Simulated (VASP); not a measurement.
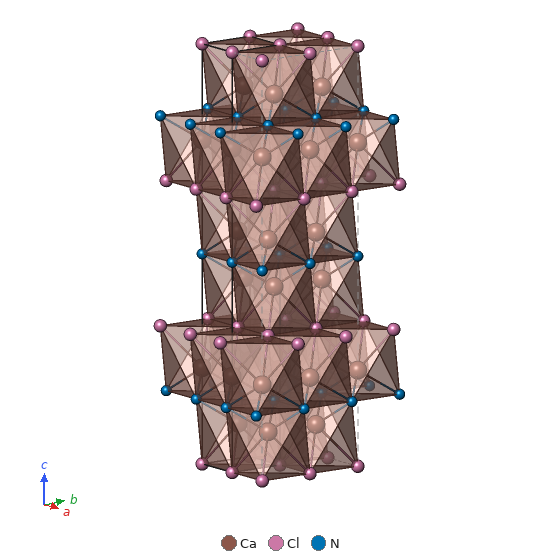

Polyhedra are drawn about Ca (bonds: Ca–Cl below 3.3 Å and Ca–N below 2.7 Å); other atoms are plain spheres.

Ca₂NCl (space group R-3m, No. 166): a cell listed in the Materials Project, as set up for an electronic-structure calculation.

Sharing among the drawn polyhedra:

```tsv
site	polyhedron	corner-sharing neighbours	edge-sharing	face-sharing	bond (Å)
Ca	CaCl3N3 octahedron	6	12	0	2.44–2.95
```

They form a three-dimensional framework of corner- and edge-sharing octahedra.

Timing: the PBE single point behind this (4 atoms in its input) needed 6.2 min of wall time on one MPI rank of AMD EPYC 9R45 (Zen 5). Launch command: `mpirun -np 1 vasp_std > vasp.out`. The host was shared with other jobs.
